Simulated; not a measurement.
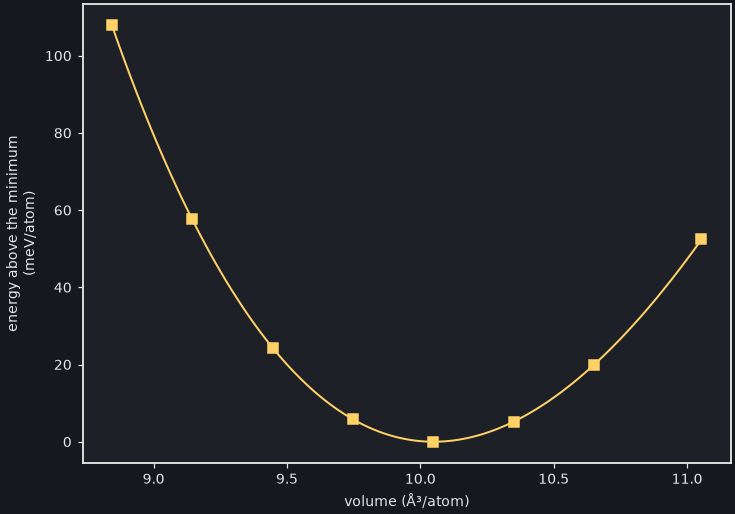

Plotted: energy above the minimum against volume.

Calculation: third-order Birch-Murnaghan fit to density functional energies at scaled volumes of the given relaxed cell, shape and atoms relaxed at each volume (as far as symmetry leaves them free); energies count from the fitted minimum; plane waves with PAW datasets, Γ-centred k mesh. Level: r2SCAN, no spin polarisation.

> For which of these solids was it computed?
A. Ga₃Ni₂, P-3m1 (No. 164)
B. ScB₂, P6/mmm (No. 191)
C. Ca₃GeN, Pm-3m (No. 221)

B, ScB₂: energy above the minimum from 0.0 meV/atom to 107.9 meV/atom, V0 10.05 Å³/atom, B0 195 GPa. The others give: Ga₃Ni₂, energy above the minimum from 0.0 meV/atom to 24.6 meV/atom, V0 13.58 Å³/atom, B0 143 GPa; Ca₃GeN, energy above the minimum from 0.0 meV/atom to 73.8 meV/atom, V0 22 Å³/atom, B0 60.5 GPa.

For Ca₃GeN, limits of the calculation: no spin polarisation, a magnetic state may lie lower.

For Ga₃Ni₂, limits of the calculation: no spin polarisation, a magnetic state may lie lower.

Run times: 21 of the runs behind this (inputs of 3 to 5 atoms) took 19 s to 4.9 min of wall time each (median 52 s), on one thread of various Arm Neoverse processors. The hosts were shared with other jobs. The program was a development build.
